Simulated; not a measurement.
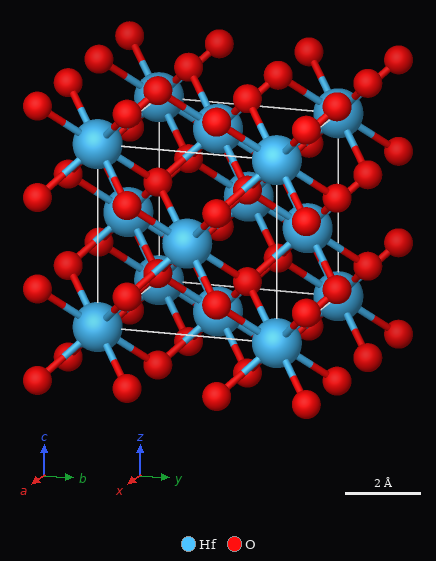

Crystalline HfO$_{2}$ (Fm-3m): the cell is strained equally along x and y and separately along z, with the atoms kept at their fractional coordinates. x, y and z are the Cartesian axes of the input. The picture shows the reference cell. A ball-and-stick model of the conventional cell (4 times the calculation's cell), seen slightly off an axis. Lengths and directions refer to the drawn axes.

Level of theory: DFT r2SCAN, scalar-relativistic, plane waves, PAW. (plane-wave cutoff 500 eV; k-point mesh 8 × 8 × 8; occupations gaussian; smearing width 0.05 eV; no spin polarisation). Energies (free energies at the smearing named) are counted from the cell as listed in its source, which wasn't relaxed.

```xyz
3
Lattice="0.0000 2.5575 2.5575 2.5575 0.0000 2.5575 2.5575 2.5575 0.0000" Properties=species:S:1:pos:R:3 pbc="T T T"
Hf    0.0000    0.0000    0.0000
O     1.2788    1.2788    1.2788
O     3.8363    3.8363    3.8363
```

Give the energy at each point on a grid with rows −0.080, −0.040, 0.000, 0.040, 0.080 and columns −0.080, −0.040, 0.000, 0.040, 0.080 (strain along x and y; strain along z).

Rows: strain along x and y; columns: strain along z; values in meV/atom.

```tsv
	−0.080	−0.040	0.000	0.040	0.080
−0.080	491	325	248	249	315
−0.040	185	67	31	62	152
0.000	92	9	0	52	157
0.040	162	103	112	176	288
0.080	356	311	330	402	516
```

In pairs of (strain along x and y; strain along z): the lowest computed point lies at (0.000, 0.000) (0 meV/atom), the highest at (0.080, 0.080) (516 meV/atom). The valley is tilted: raising the in-plane strain is made harder by raising the strain along z (cross term 0.21 of the geometric mean of the two curvatures). Over the ranges scanned the energy rises more along the first axis, the in-plane strain. The pressure runs from −41.0 GPa at (0.080, 0.080) to 92.0 GPa at (−0.080, −0.080).

As a map, interpolated between the computed points (dots):

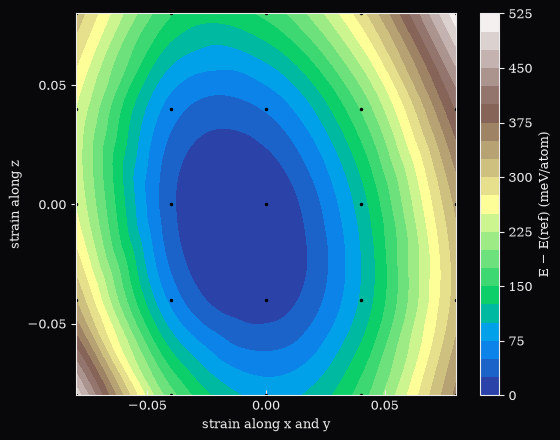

Cost: 25 of the runs behind this (r2SCAN single point; inputs of 3 atoms) needed 4 to 16 s of wall time each (median 12 s), on one thread of Arm Neoverse V1 or Intel Xeon at 2.5 GHz (Skylake/Cascade Lake). Launch command: `dft run input.yaml --threads 1 --pin off --max-ram 2560MiB --backend cpu --events-out ev --progress --plain --runs-dir out`. The hosts were shared with other jobs. The program was a development build.
